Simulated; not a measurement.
A point defect in HfO2. A set of calculations on one system.

Supercell: a = 8.74 Å, b = 8.74 Å, c = 8.74 Å, α = 108.93°, β = 107.56°, γ = 111.95°.

Method: DFT PBE, scalar-relativistic, plane waves, PAW.

Core electrons are frozen (PAW), so the maps are meaningful between the atoms, not at the nuclei.

### 1. The defect

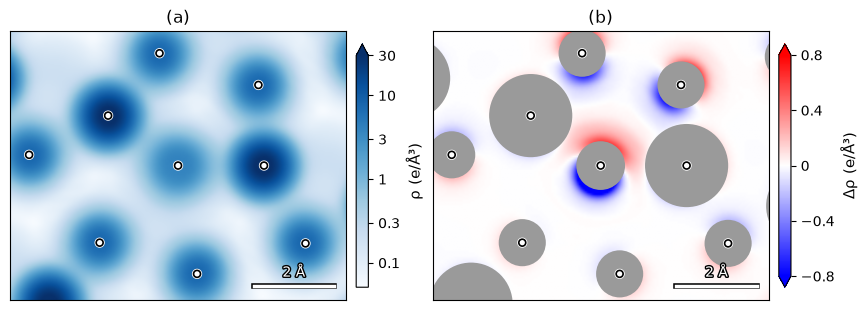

A point defect in HfO2, in a 48-site supercell (relaxed): (a) valence pseudo-density and (b) its difference from the perfect crystal, on a plane through the defect site (centre) and two of its neighbours; periodic copies of the defect may show near the edges. Circles mark nuclei; grey discs cover the cores in (b).

Host space group P2_12_12; k mesh 2×2×2, Gaussian smearing of 0.05 eV; spin-polarised. The host cell comes from a database of computed structures, not from a measurement. Periodic copies of the defect are only 8.7 Å apart, so its states may overlap. The defect started at one place with small seeded moments; other sites and spin states weren't tried.

Which defect is it: a hafnium vacancy, interstitial H or N on an oxygen site?

Answer. N on an oxygen site: the site holds an atom whose density differs from that of its host twins. Counted by group (filled d shells left out), the cell holds 1 valence electron fewer than the perfect one.

### 2. Spin

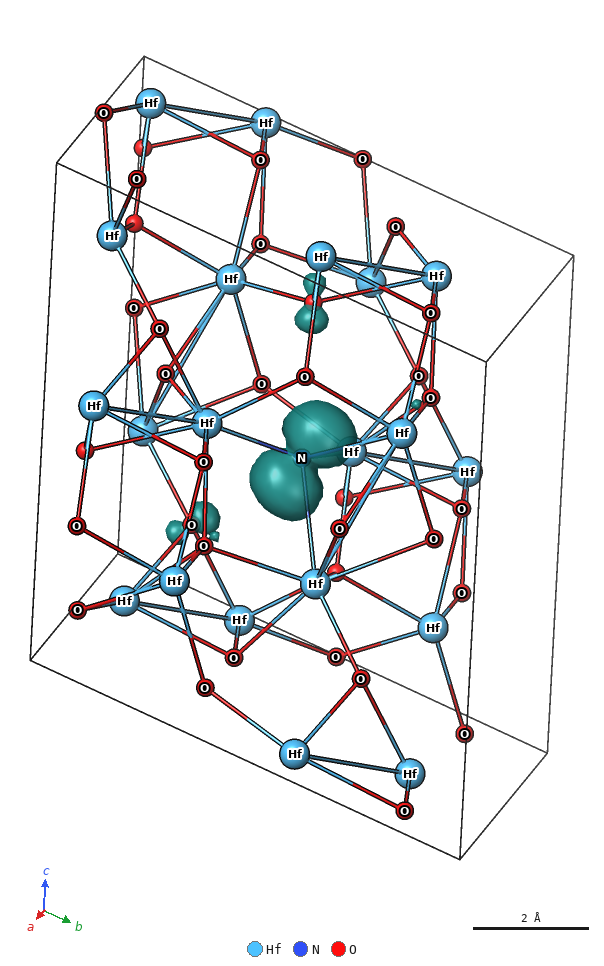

N on an oxygen site in HfO2 (48-site supercell, relaxed). Spin density (up less down): teal surfaces at +0.08, none at −0.08 e/Å³, in the supercell (defect at the centre) seen slightly off an axis.

What does the spin density show?

Answer. The supercell carries 1.0 μB. The unpaired spin is localised: about 80 % of it stands above the even share that like atoms far from the site hold, and about 65 % lies on the five atoms within 2.3 Å of the site, out of 48. The largest shares are on the N atom at the site (65 %) and two O atoms 2.7 Å from the site (10 % together). Shares are sums over atomic cells sized by the Bader volumes, so neighbours' cells catch the tails of the central atom's orbitals, and their own moments can be near zero or opposite.

### 3. States near the Fermi level

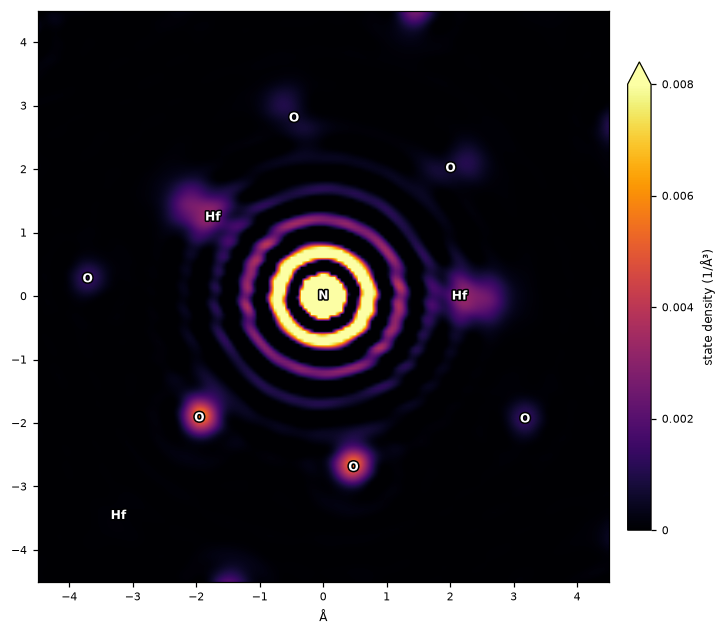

N on an oxygen site in HfO2 (48-site supercell, relaxed). Density of the Kohn–Sham states between +0.23 and +0.45 eV from the Fermi level (set midway between the highest filled and lowest empty level), scaled to one electron: a map on a plane through the defect site (centre) and two of its neighbours; periodic copies of the defect may show near the edges.

Is this a localised defect state, and where does it sit?

Answer. The state is localised: about 80 % of it stands above the even share that like atoms far from the site hold, and about 65 % lies on the five atoms within 2.3 Å of the site, out of 48. The largest shares are on the N atom at the site (55 %) and two O atoms 2.7 Å from the site (10 % together).
- Shares are sums over atomic cells sized by the Bader volumes.
- Projected on a minimal set of atomic orbitals, a measure other than the cells, its character is N 2p (55 %), O 2p (30 %) and Hf 5d (10 %).
- The window holds 1 spin-orbital, empty, all of one spin.
- The perfect supercell's gap on this k mesh is 3.9 eV (semilocal functionals narrow gaps, and a coarse mesh can miss the band edges).

### 4. Changing the charge

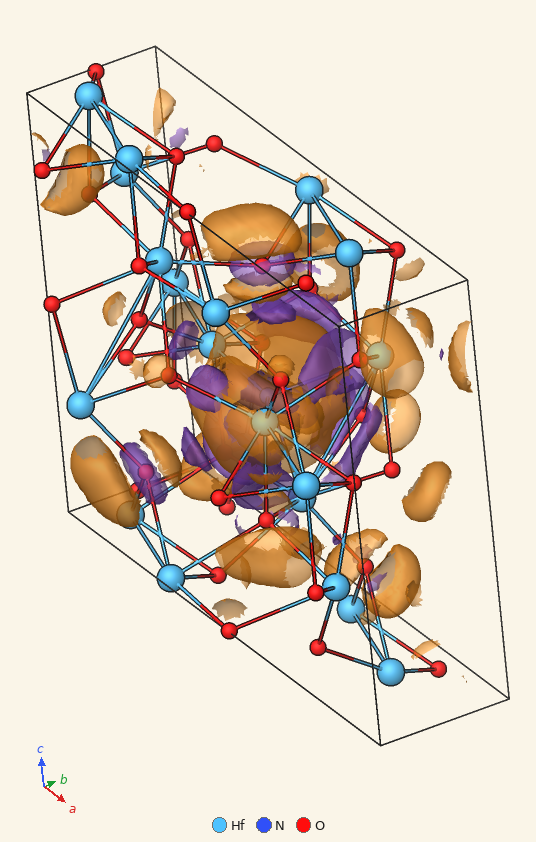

N on an oxygen site in HfO2 (48-site supercell, charge −1 at the neutral defect's positions). Change of density from the neutral defect, for each electron added, positive where density is gained: orange surfaces at +0.005 and purple ones at −0.005 1/Å³, in the supercell (defect at the centre) seen slightly off an axis (the regions close to the nuclei are left out). Cores are masked to 1.0 Å (Hf), 0.6 Å (N) and 0.6 Å (O).

Host space group P2_12_12; k mesh 2×2×2, Gaussian smearing of 0.05 eV; spin-polarised; the charge is compensated by a uniform background, with no correction for the cell's size. The host cell comes from a database of computed structures, not from a measurement. Periodic copies of the defect are only 8.7 Å apart, so its states may overlap. The defect started at one place with small seeded moments; other sites and spin states weren't tried.

Where does the charge come from or go?

Answer. The map is the change of the whole density, so it holds the host's screening as well as the carrier: about 25 % of it stands above the even share that like atoms far from the site hold, and about 30 % lies on the five atoms within 2.3 Å of the site, out of 48. The largest shares are on the N atom at the site (25 %).
Shares are sums over atomic cells sized by the Bader volumes.
The moment goes from 1.0 to 0.0 μB.
The moment changes by about one μB, so the electron added is of one spin; this alone doesn't say whether it belongs to the defect or to a host band.

Run times: 2.3 min (neutral defect), 11 s (perfect supercell), 2.1 min (state densities) and 2.3 min (charged defect), on 4 threads of Intel(R) Xeon(R) 6975P-C (Granite Rapids), on a shared host.
